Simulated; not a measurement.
## Single-point calculation, with input and output: MoSe$_{2}$

The run: single-point calculation of MoSe$_{2}$ (P-6m2, 3 atoms in the cell). Method and program: DFT PBE, scalar-relativistic, plane waves, PAW; levels and slopes on a dense k mesh at the converged density, no spin polarisation.

The structure derives from a Materials Project entry. Figures and captions count atoms from 1; the log counts them from 0 in places.

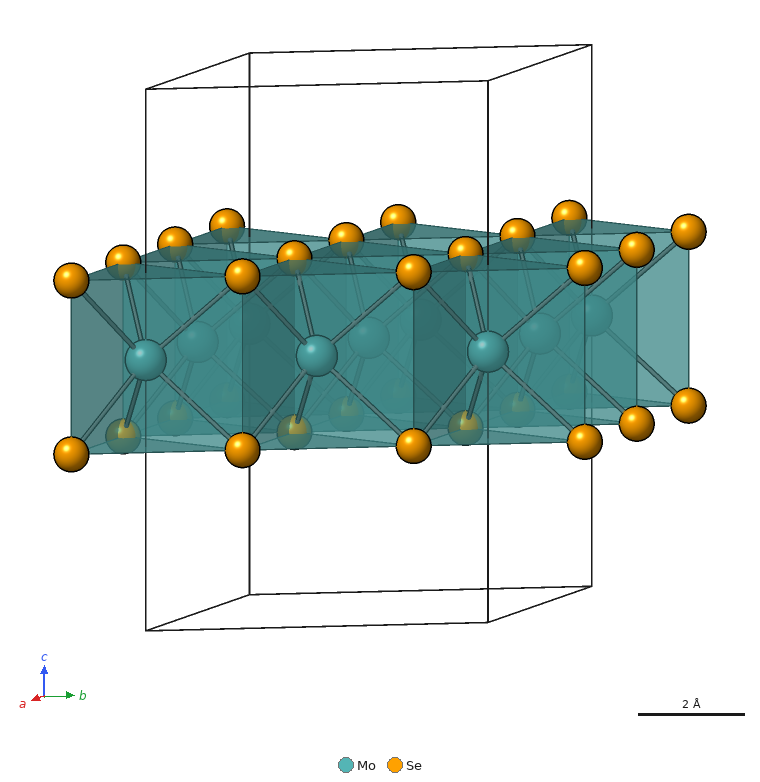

The structure as given in the input (polyhedral view of the 2 × 2 repeat of the cell, with the vacuum cut short, seen slightly off an axis; polyhedra are completed across the faces of the cell).

### Input file
```yaml
crystal:
  lattice:
    - [3.32036493, 0.0, 0.0]
    - [-1.66018246, 2.87552038, 0.0]
    - [0.0, 0.0, 17.59125276]
  atoms:
    - { symbol: Mo, position: [0.0, 0.0, 0.0] }
    - { symbol: Se, position: [0.33333333, 0.66666667, 0.09401231] }
    - { symbol: Se, position: [0.33333333, 0.66666667, 0.90598769] }
basis:
  ecutwfc: 420
kpoints:
  mp_grid: { grid: [18, 18, 4] }
hamiltonian:
  xc: pbe
scf:
  occupations: { method: gaussian, width: 0.05 }
output:
  forces: true
  eigenvalues: true
  eigenstates:
    nscf_kmesh: { grid: [42, 42, 8] }
    top_band: c6
    de_dk: true
    localisation: true
  stress: true
checkpoint:
  write: ck
  compress: false
  write_wavefunctions: false
  write_every: 100000
```

Command:
```bash
dft run input.yaml --threads 1 --pin off --max-ram 3072MiB --backend cpu --events-out ev --progress --plain --runs-dir out
```

### Log
```
Engine: dft, aarch64-unknown-linux-gnu
Pseudopotentials: kind: paw
Pseudopotential: Mo, paw, valence charge 14, recommended cutoff 420 eV (normal), Mo.paw
Pseudopotential: Se, paw, valence charge 16, recommended cutoff 420 eV (normal), Se.paw
Functional definition: PBE
  parameter kappa = 0.804
  parameter beta = 0.06672455060314922
  exchange = pbe_x(kappa = kappa, mu = beta*pi^2/3)
  correlation = pbe_c(beta = beta)
Crystal: 3 atoms, lattice volume = 167.957 Å³
Basis set: ecut = 420 eV, 3323 PW (Γ), exchange–correlation on 48×48×240 points (8 copies of the dense FFT grid, shifted against one another)
Bands: 28, of which v1, the nominal top of the filled ones, is band 23 counted from 1 (22 counted from 0)
Symmetry: 12 space group operations
Space group: P-6m2 (ITA 187), of the structure as read, at distance tolerance 5.5e-5 Å
k-points: 111 of 1296 (time reversal used)
Non-local potential: Mo, projectors of the file, l = 0: 3, l = 1: 2, l = 2: 2, l = 3: 1
Non-local potential: Se, projectors of the file, l = 0: 2, l = 1: 2, l = 2: 3, l = 3: 1
PAW form: soft (Blöchl's): semilocal exchange-correlation on the pseudo side does not see the compensation charge
PAW one-centre angular grid: Mo, 590 points (default); XC on 64 Gauss nodes
PAW one-centre angular grid: Se, 590 points (default); XC on 64 Gauss nodes
Initial density: superposition of atomic densities (neutral atoms: chi_scale 0, normalization atom), corrected by the library's trained network
Initial wavefunctions: pseudopotential atomic-orbital guess
Functional: x = pbe(κ = 0.804, μ = 0.2195149727645171), c = pbe(β = 0.06672455060314922)
SCF iter   1: F=—  HF=-15896.215964 eV  |F-HF|=—  |Δ(HF+E_count)|=         —  Δρ=2.91e-3  dr2=4.02e-3  ethr=1.77e-3  ⟨swp⟩=8.4  Hψ=14825  notcnv=0
preconditioner: auto → Resta (q_TF=auto, 2.199 Å⁻¹)  ε∞=3.1  [insulator: Δε(μ)=1.432 eV  Ē_g=8.328 eV  σ=0.050 eV  W_gap=1.00  n_scr=18 (ndim 8)  ℏωp=12.2 eV  f_vac=0.623  D(μ)=0.00/eV (n_scr^D=0)  ε∞_Penn≈3.1  vacuum switching on, ρ_ref=5.0e-3 e/Å³]
SCF iter   2: F=—  HF=-15896.220634 eV  |F-HF|=—  |Δ(HF+E_count)|=   4.67e-3  Δρ=1.62e-3  dr2=1.19e-3  ethr=8.73e-6  ⟨swp⟩=2.9  Hψ=5851  notcnv=0  defer=111
SCF iter   3: F=—  HF=-15896.223244 eV  |F-HF|=—  |Δ(HF+E_count)|=   2.61e-3  Δρ=7.03e-4  dr2=1.98e-3  ethr=2.58e-6  ⟨swp⟩=2.0  Hψ=3996  notcnv=0  defer=111
SCF iter   4: F=—  HF=-15896.223140 eV  |F-HF|=—  |Δ(HF+E_count)|=   1.04e-4  Δρ=1.41e-4  dr2=6.71e-5  ethr=2.58e-6  ⟨swp⟩=2.0  Hψ=3711  notcnv=0  defer=111
SCF iter   5: F=—  HF=-15896.223155 eV  |F-HF|=—  |Δ(HF+E_count)|=   1.53e-5  Δρ=3.49e-5  dr2=1.29e-6  ethr=1.46e-7  ⟨swp⟩=2.1  Hψ=3551  notcnv=0  defer=111
SCF iter   6: F=—  HF=-15896.223097 eV  |F-HF|=—  |Δ(HF+E_count)|=   5.84e-5  Δρ=9.69e-6  dr2=2.41e-7  ethr=2.81e-9  ⟨swp⟩=2.4  Hψ=5649  notcnv=0  defer=111
SCF iter   7: F=—  HF=-15896.223097 eV  |F-HF|=—  |Δ(HF+E_count)|=   6.03e-8  Δρ=4.23e-6  dr2=3.72e-8  ethr=5.24e-10  ⟨swp⟩=2.0  Hψ=5431  notcnv=0  defer=111
SCF iter   8: F=—  HF=-15896.223097 eV  |F-HF|=—  |Δ(HF+E_count)|=   1.91e-9  Δρ=7.27e-7  dr2=1.02e-9  ethr=8.10e-11  ⟨swp⟩=2.0  Hψ=4324  notcnv=0  defer=111
SCF iter   9: F=—  HF=-15896.223097 eV  |F-HF|=—  |Δ(HF+E_count)|=   2.87e-9  Δρ=1.77e-7  dr2=7.25e-11  ethr=2.22e-12  ⟨swp⟩=2.0  Hψ=5439  notcnv=0  defer=111
SCF iter  10: F=—  HF=-15896.223097 eV  |F-HF|=—  |Δ(HF+E_count)|=  1.20e-10  Δρ=1.01e-7  dr2=2.68e-11  ethr=1.00e-12  ⟨swp⟩=13.3  Hψ=17617  notcnv=0
SCF iter  11: F=-15896.223097 eV  HF=-15896.223097 eV  |F-HF|=3.64e-12  |Δ(HF+E_count)|=  2.00e-11  Δρ=7.04e-9  dr2=7.66e-14  ethr=1.00e-12  ⟨swp⟩=6.3  Hψ=13767  notcnv=0
SCF 1 converged in 11 iterations: F = -15896.223097 eV  dr2 = 7.66e-14
  greatest PAW one-centre occupation: 1.000 electrons in one spin orbital (limit 2), on the Se atom at site 1 (counted from 0), in its partial waves of l = 2
```

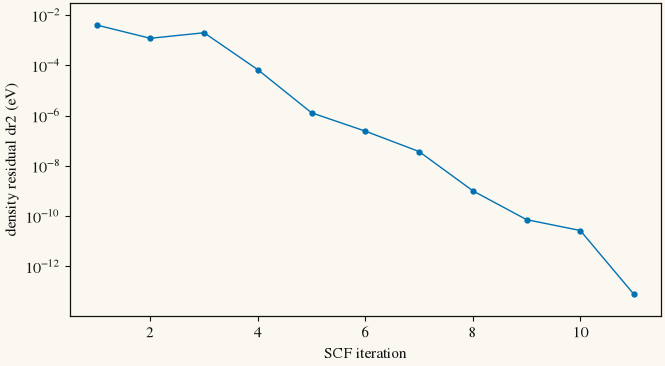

Convergence of the self-consistent field: density residual dr2 against the SCF iteration. The residual falls almost steadily, with no more than small rises.

```
NSCF: frozen V_eff on 845 k-points
SCF converged after 11 iterations
Free energy (F): -15896.223097 eV
Harris-Foulkes:  -15896.223097 eV  (|F-HF|=3.64e-12)
Internal energy: -15896.223097 eV  (E = F + TS)
E sigma→0 (E₀):  -15896.223097 eV
Fermi energy:    1.632300 eV
--- Per-component energies (eV) ---
  E_band       = -1324.165592
  E_kinetic    = 678.759707
  E_local      = -35214.426427  (includes V_loc(G=0)·N_el)
  E_nonlocal   = -1047.949995
  E_hartree    = 17196.030029
  E_xc         = -392.444554
  E_vxc        = -426.093533  (∫ρ·V_xc dr)
  E_paw        = -7024.159616  (= ΣΔE_a)
  E_vpaw       = 293.485716  (= ΣTr[D̂ρ^β])
  E_aug_tail   = -0.001128  (compensation charges beyond the density's cutoff)
  E_ewald      = 9907.968889
  E_smearing   = -0.000000  (= −TS)
  E_closure    = -0.000000  (closes the sum)
  Σ components = -15896.223097   (vs F -15896.223097, Δ=0.00e0)
--- Forces (eV/Å), atoms counted from 1 ---
  atom   1  Mo     0.00000000     0.00000000     0.00000000
  atom   2  Se    -0.00000000     0.00000000     0.24422588
  atom   3  Se    -0.00000000     0.00000000    -0.24422588
  max |Σ_I F_I| component: 9.25e-18 eV/Å
--- Stress (GPa, compression-positive) ---
        0.258441       0.000000       0.000000
        0.000000       0.258441       0.000000
        0.000000       0.000000       0.770519
  P = ⅓ Tr σ = 0.4291 GPa (4.291 kbar)
--- Band table (eV; the first three rows and the last of 111) ---
  k-point 0: bands = ["-59.9008", "-46.4397", "-46.4397", "-46.4394", "-46.4394", "-46.3977", "-46.3977", "-46.3967", "-46.3967", "-46.3814", "-46.3790", "-34.0429", "-33.8841", "-33.8841", "-13.2664", "-12.2283", "-4.4654", "-1.2691", "-1.2691", "-0.8450", "-0.2754", "-0.2754", "0.7239", "3.7693", "3.7693", "4.0312", "4.0312", "5.5612"]
  k-point 1: bands = ["-59.9008", "-46.4397", "-46.4397", "-46.4394", "-46.4394", "-46.3977", "-46.3977", "-46.3967", "-46.3967", "-46.3814", "-46.3790", "-34.0430", "-33.8841", "-33.8841", "-13.2664", "-12.2283", "-4.4654", "-1.2691", "-1.2691", "-0.8450", "-0.2754", "-0.2754", "0.7239", "3.7693", "3.7693", "4.0312", "4.0312", "5.5940"]
  k-point 2: bands = ["-59.9008", "-46.4397", "-46.4397", "-46.4394", "-46.4394", "-46.3977", "-46.3977", "-46.3967", "-46.3967", "-46.3814", "-46.3790", "-34.0429", "-33.8841", "-33.8841", "-13.2664", "-12.2283", "-4.4654", "-1.2691", "-1.2691", "-0.8450", "-0.2754", "-0.2754", "0.7239", "3.7693", "3.7693", "4.0312", "4.0312", "5.6473"]
  k-point 110: bands = ["-59.8771", "-46.4379", "-46.4371", "-46.4370", "-46.4368", "-46.3992", "-46.3984", "-46.3977", "-46.3972", "-46.3794", "-46.3768", "-34.0683", "-34.0360", "-33.9821", "-11.3002", "-11.1752", "-4.0850", "-3.5619", "-3.0253", "-2.4826", "-1.9731", "-1.1476", "0.9180", "2.3466", "3.5768", "4.0064", "5.2983", "7.4761"]
--- Fermi surface from the table of eigenstates not read: on its mesh, or on one of the eight of every second point, the electrons fill whole bands (an insulator's do; a metal wants a denser output.eigenstates.nscf_kmesh) ---
```

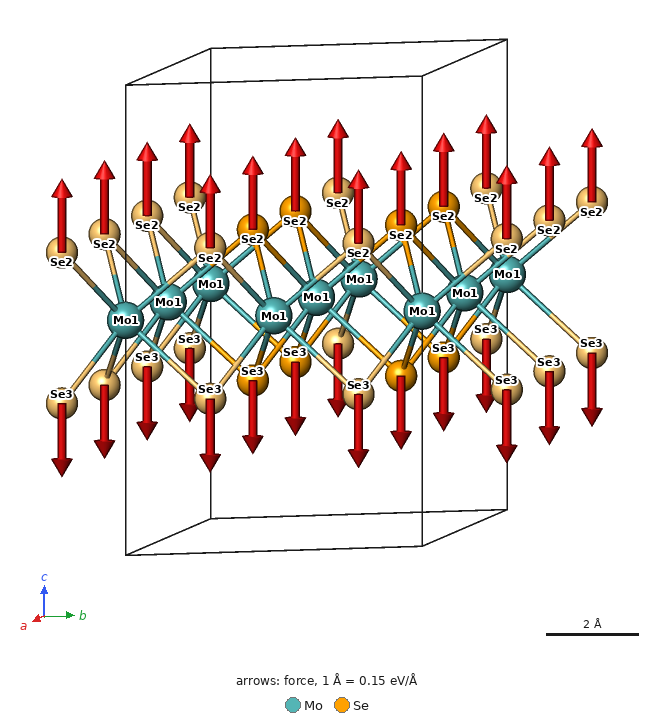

Forces on the atoms as red arrows (ball-and-stick view of the 2 × 2 repeat of the cell, with the vacuum cut short, seen slightly off an axis; neighbours outside the cell are drawn fainter; atoms are numbered from 1 in the order of the input). The largest act on Se2, Se3 (0.24 eV/Å). The geometry is not a stationary point of this energy.

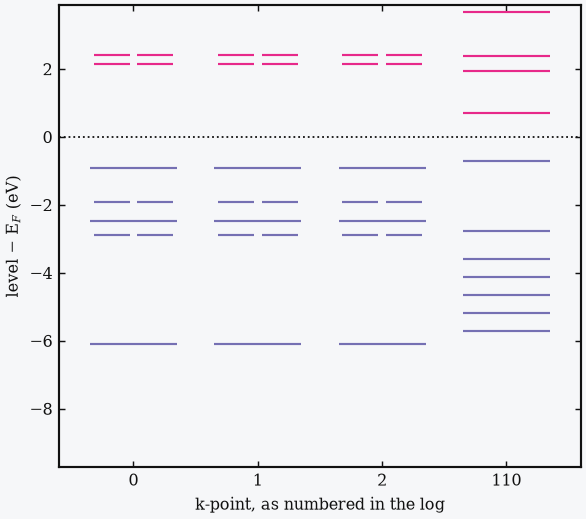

Kohn–Sham levels near the Fermi level (dotted) at the few k-points that the log prints; levels within 0.02 eV of each other stand side by side. Among these points the highest filled and lowest empty levels are 1.43 eV apart, which is the gap on the mesh.

### Summary

- outcome: converged
- space group (tolerance 0.01 Å): P-6m2 (187)
- electrons treated: 46
- free energy: −15896.2231 eV
- Fermi energy: 1.632 eV
- gap on the k-point mesh: 1.43 eV
- pressure: 0.43 GPa
- largest force (length of the vector): 0.244 eV/Å
- hardware: 1 thread of Arm Neoverse V2, 24 GiB of memory available, shared host
- wall time: 5.7 min
- peak memory: 1.9 GiB
